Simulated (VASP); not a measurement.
**A series of single points on GaN**

System: GaN (F-43m, 2 atoms in the cell).
Method: Kohn-Sham DFT of a periodic cell, PBEsol, VASP PAW PBE potentials, recommended, no spin polarisation (VASP 6.6.1).

The 7 runs differ only in the geometry, by an even scaling of the cell at fixed fractional positions. The structure derives from a Materials Project entry.

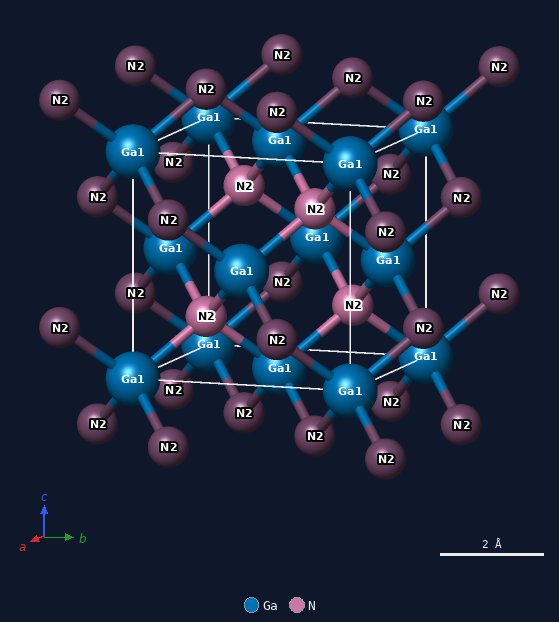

Figure 1. The structure of run 4 (ball-and-stick view of the cell 4 times as large as that of the calculation, set on its symmetry axes, seen slightly off an axis; neighbours outside the cell are drawn fainter; atoms are numbered from 1 in the order of the input).

## INCAR of run 4
```
PREC = Accurate
ENCUT = 520
EDIFF = 1E-7
ISMEAR = -1
SIGMA = 0.05
LREAL = False
LASPH = True
NELM = 80
ALGO = Normal
ISIF = 2
LWAVE = False
LCHARG = False
GGA = PS
NBANDS = 16
```

## KPOINTS of run 4
```
regular mesh
0
Gamma
  10 10 10
```

## POSCAR of run 4
```
GaN
1.0
    0.0000000000      2.2535006075      2.2535006075
    2.2535006075      0.0000000000      2.2535006075
    2.2535006075      2.2535006075      0.0000000000
Ga N
1 1
Direct
    0.0000000000      0.0000000000      0.0000000000
    0.2500000000      0.2500000000      0.2500000000
```

Command:
```bash
cat potpaw_PBE.64/Ga_d/POTCAR potpaw_PBE.64/N/POTCAR > POTCAR
mpirun -np 1 vasp_std > vasp.out
```

Lattice vectors (Å) and fractional positions of run 4:
```
   0.000000    2.253501    2.253501
   2.253501    0.000000    2.253501
   2.253501    2.253501    0.000000
Ga  0.000000  0.000000  0.000000
N   0.250000  0.250000  0.250000
```

Run 2 differs from it as follows:
```diff
-    0.0000000000      2.2535006075      2.2535006075
-    2.2535006075      0.0000000000      2.2535006075
-    2.2535006075      2.2535006075      0.0000000000
+    0.0000000000      2.2230441631      2.2230441631
+    2.2230441631      0.0000000000      2.2230441631
+    2.2230441631      2.2230441631      0.0000000000
```

## Results, with one run withheld

```csv
run,volume per atom (Å³),"free energy per atom, from the lowest run given (meV)",pressure (GPa),gap on the mesh (eV)
1,10.757,21.03,11.63,2.08
2,10.986,?,?,?
3,11.215,0.97,2.54,1.81
4,11.444,0.00,−1.31,1.68
5,11.673,4.27,−4.76,1.56
6,11.902,13.20,−7.85,1.43
7,12.131,26.32,−10.63,1.31
```

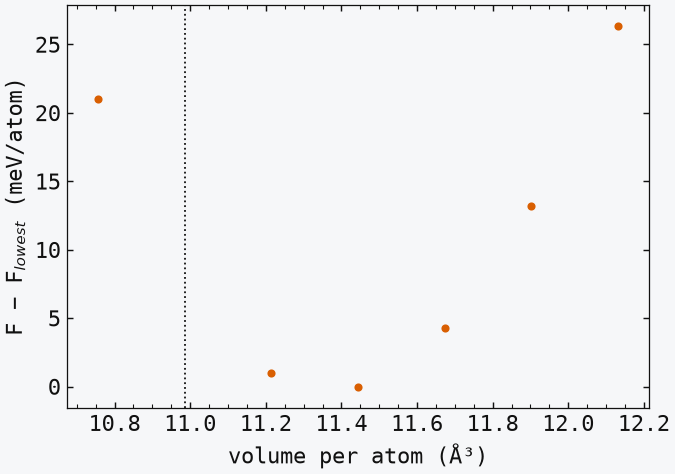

Figure 2. Free energy per atom of the runs given; the dotted line marks run 2.

Estimate the energy of run 2 from the others.

A cubic polynomial in V^(−2/3) (the Birch–Murnaghan form), fitted to the 6 runs given, misses them by at most 0.01 meV per atom. With x = V^(−2/3) − 0.19622 Å⁻², it reads F = 0.65538 − 1195.5 x + 3.8085e+05 x² + 4.4377e+05 x³ (meV per atom). At run 2 it gives 7.75 meV per atom, and the run itself gives 7.75. The slope of the fit gives a pressure −dF/dV of 6.94 GPa there, and the run prints 6.84 GPa. The two needn't agree exactly: the fit is approximate, and the printed stress carries an error of its own. The fit has its minimum at 11.369 Å³ per atom, where V d²F/dV² gives 188 GPa: the bulk modulus at this level, since symmetry fixes the shape and the positions. The gap on the mesh goes, without turning, from 2.08 eV in run 1 to 1.31 eV in run 7; run 2 has 1.94 eV. These are gaps of this functional on this mesh, which can miss the band edges; they aren't the measured gap.

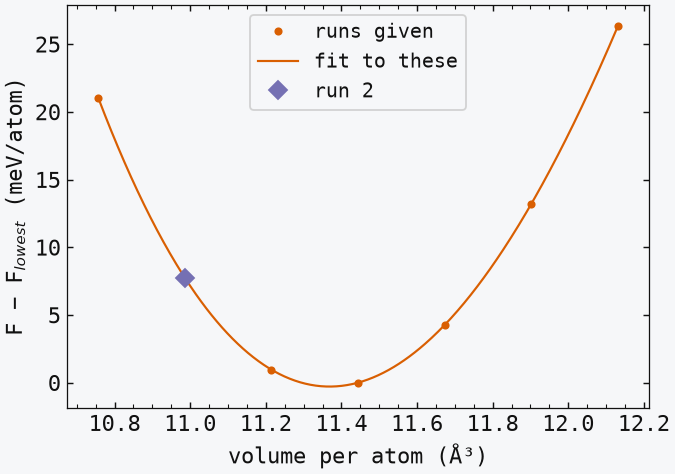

Figure 3. The fit and the withheld run.

## OSZICAR and lines of OUTCAR (run 2)
```
N       E                     dE             d eps       ncg     rms          rms(c)
DAV:   1     0.819744244389E+02    0.81974E+02   -0.93591E+03  1672   0.209E+03
DAV:   2    -0.912383829608E+01   -0.91098E+02   -0.84943E+02  1704   0.333E+02
DAV:   3    -0.149202154639E+02   -0.57964E+01   -0.57716E+01  1672   0.713E+01
DAV:   4    -0.149855908116E+02   -0.65375E-01   -0.65365E-01  1960   0.807E+00
DAV:   5    -0.149864266741E+02   -0.83586E-03   -0.83586E-03  1752   0.815E-01    0.736E+00
DAV:   6    -0.131366629644E+02    0.18498E+01   -0.42270E+00  2280   0.407E+01    0.266E+00
DAV:   7    -0.131267091371E+02    0.99538E-02   -0.28930E-01  1640   0.567E+00    0.172E+00
DAV:   8    -0.131096087489E+02    0.17100E-01   -0.47425E-02  1928   0.267E+00    0.663E-01
DAV:   9    -0.131064081896E+02    0.32006E-02   -0.11810E-02  2176   0.244E+00    0.158E-01
DAV:  10    -0.131064926953E+02   -0.84506E-04   -0.12208E-03  1848   0.492E-01    0.675E-02
DAV:  11    -0.131064537084E+02    0.38987E-04   -0.13737E-04  2320   0.172E-01    0.685E-03
DAV:  12    -0.131064555936E+02   -0.18852E-05   -0.12487E-05  1696   0.391E-02    0.521E-03
DAV:  13    -0.131064555078E+02    0.85759E-07   -0.36723E-07  1920   0.105E-02
   1 F= -.13106456E+02 E0= -.13106456E+02  d E =-.414038E-10
[... from OUTCAR:]
  free energy    TOTEN  =       -13.10645551 eV
  energy without entropy =      -13.10645551  energy(sigma->0) =      -13.10645551
 E-fermi :   6.5933     XC(G=0): -12.1228     alpha+bet :-13.9364
  free  energy   TOTEN  =       -13.1064555078 eV
  energy  without entropy=      -13.1064555078  energy(sigma->0) =      -13.10645551
```

Wall times with 2 atoms in the input: PBEsol single point, 20 s; PBEsol equation of state (6 runs), 14 to 23 s each. They ran on one MPI rank of Intel Xeon Platinum 8375C (Ice Lake). The times give a sense of scale, and aren't a controlled comparison. The hosts were shared, so the times are rough.
